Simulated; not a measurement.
System: SrHfO3.

```
CELL_PARAMETERS angstrom
4.09625 0.00000 0.00000
0.00000 4.09625 0.00000
0.00000 0.00000 4.09831
ATOMIC_POSITIONS crystal
Sr 0.50000 0.50000 0.50000
Hf 0.00000 0.00000 0.99909
O 0.50000 0.00000 0.99823
O 0.00000 0.50000 0.99823
O 0.00000 0.00000 0.49876
```

Space group P4mm; a structure from a database of computed crystals, not necessarily the ambient phase; started from the database structure prototype, which need not be the ambient phase; changed on purpose from its base cell (hydrostatic strain -0.5%); computed pressure about 7 GPa in this cell.

Computed with DFT, PBE, plane waves, PAW.

> What can the converged valence pseudo-density and electron localisation function tell about the bonding?

Hf–O (2.05 Å): the density is about 0.84 e/Å³ at the midpoint; the ELF peaks at about 0.85 in the valence shell of O, 0.6 Å from its nucleus, and drops to about 0.20 between the two atoms: no shared electron pair shows on this line.
Sr–O (2.90 Å): ρ at the midpoint is about 0.11 e/Å³; the ELF is about 0.05 at the midpoint: a closed-shell, largely ionic contact.

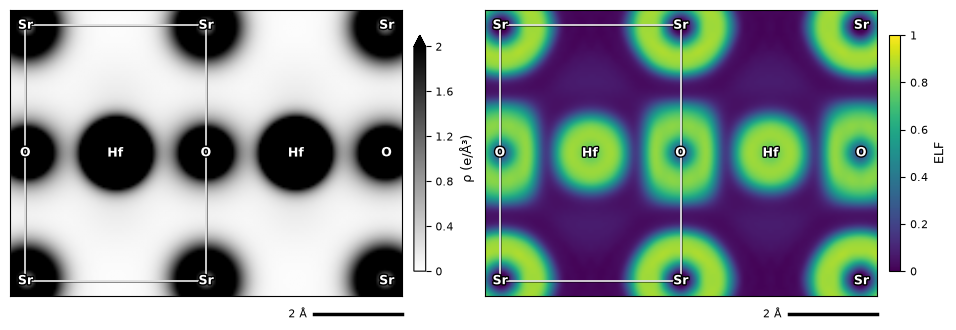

Computed valence pseudo-density and electron localisation function on the (101) plane of the standardised cell, in this order. 

Core electrons are frozen (PAW), and the valence fields are smoothed inside the atomic spheres.

Timing: the PBE single point behind this (5 atoms in its input) took 4.8 s on 4 threads of AMD EPYC 7R43 (Zen 3), with a peak memory of 0.43 GiB. The command was `dft run input.yaml --threads 4 --pin off --max-ram 4608MiB --backend cpu --events-out ev --progress --plain --runs-dir out`. The host was shared, and the program was a development build.
